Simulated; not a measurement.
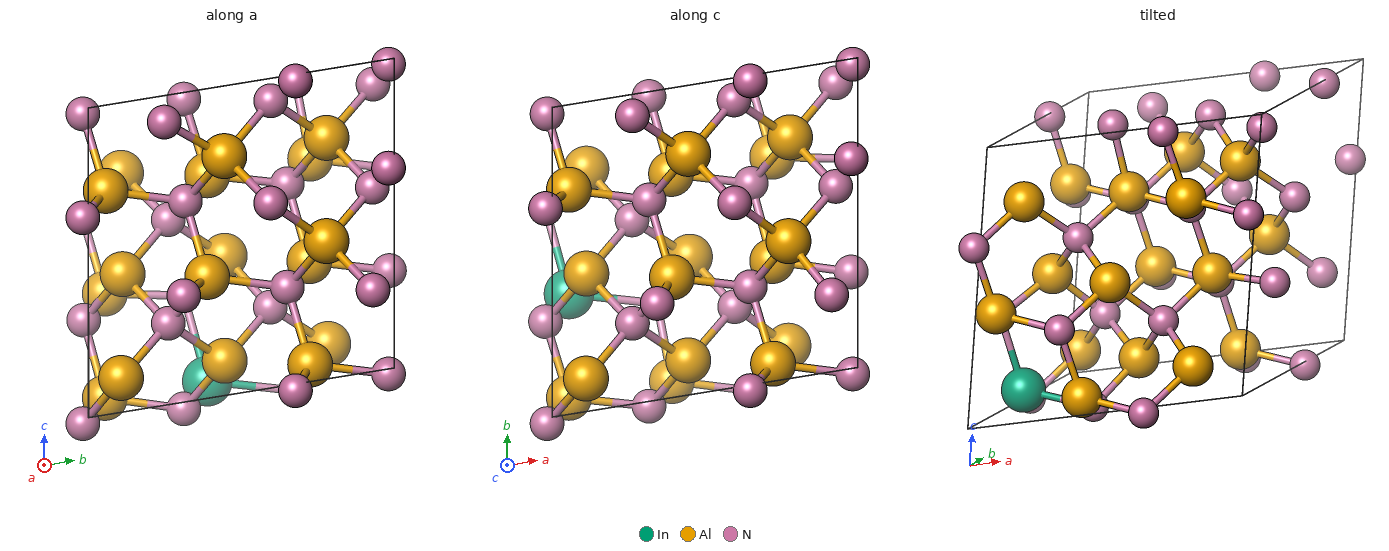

We look at a ball-and-stick model of the crystal along the a axis, along the c axis and slightly off an axis. The lines enclose the simulation cell; boundary atoms appear with their images. Cell: a = 7.343 Å, b = 7.343 Å, c = 7.343 Å, α = 79.00°, β = 79.00°, γ = 79.00°.

Describe the arrangement of the atoms.

Its composition is Al₁₇InN₁₈. Its lattice is rhombohedral (trigonal R), its space group R3m (No. 160). With Z = 1, the cell contains 17 Al, 1 In, 18 N. Each In atom has four N in a tetrahedral arrangement at about 2.1 Å around it. Each Al atom is coordinated by four N in a tetrahedral arrangement at about 1.9 Å. By contacts within bonding range, the coordination numbers are N 4. The bonds build a three-dimensional framework.

Provenance: a structure listed in the Materials Project, repeated into a supercell with a point defect put in. The atoms were relaxed in a fixed cell with the program, DFT PBEsol, scalar-relativistic, plane waves, PAW.

Run time: the PBEsol relaxation behind this (36 atoms in its input) needed 14 s of wall time on 8 threads of Arm Neoverse V1, with a peak memory of 0.77 GiB. The host was shared, so the time is rough. The program was a development build.
